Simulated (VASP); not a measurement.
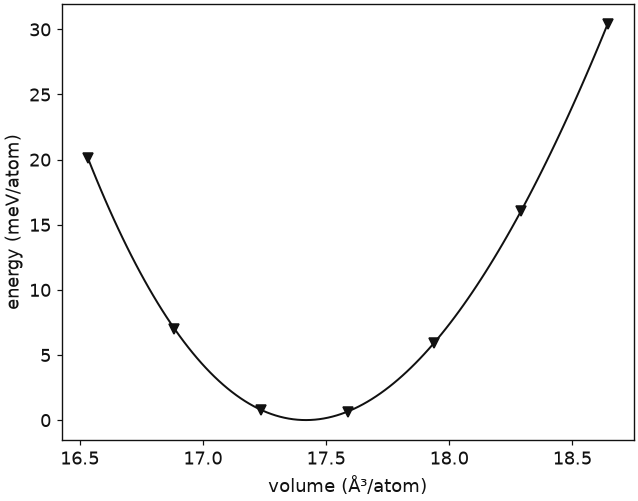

The plot gives the computed energy against volume.

How it was computed, with VASP 6.6.1: plane-wave DFT, no spin polarisation; energies at scaled volumes of the given cell, shape and fractions fixed, counted from the fit's minimum, third-order Birch-Murnaghan fit. Level: PBE.

Question: For which of these solids was it computed?
A. TiAu, P-6m2 (No. 187)
B. TaN, Fm-3m (No. 225)
C. BaAs₂Pd₂, I4/mmm (No. 139)

Answer: A, TiAu: energy from 0.65 meV/atom to 30.41 meV/atom, V0 17.42 Å³/atom, B0 129 GPa. The others give: BaAs₂Pd₂, energy from 0.06 meV/atom to 20.38 meV/atom, V0 21.89 Å³/atom, B0 81.5 GPa; TaN, energy from 0.02 meV/atom to 42.86 meV/atom, V0 10.8 Å³/atom, B0 330 GPa.

For BaAs₂Pd₂, limits of the calculation: the atomic fractions, and in a volume scan the shape, are frozen while scaling, which makes layered, chain and framework solids too stiff.

For TiAu, limits of the calculation: spin-orbit coupling left out, heavy elements; the atomic fractions, and in a volume scan the shape, are frozen while scaling, which makes layered, chain and framework solids too stiff.

Wall-clock times with 2 to 5 atoms in the input: PBE equation of state (20 runs), 8.9 s to 52 min each; PBE single point (3 runs), 10 s to 8.3 min each. They ran on one MPI rank of various AMD EPYC and Intel Xeon processors. Launch command: `mpirun -np 1 vasp_std > vasp.out`. This isn't a like-for-like benchmark. The hosts were shared with other jobs.
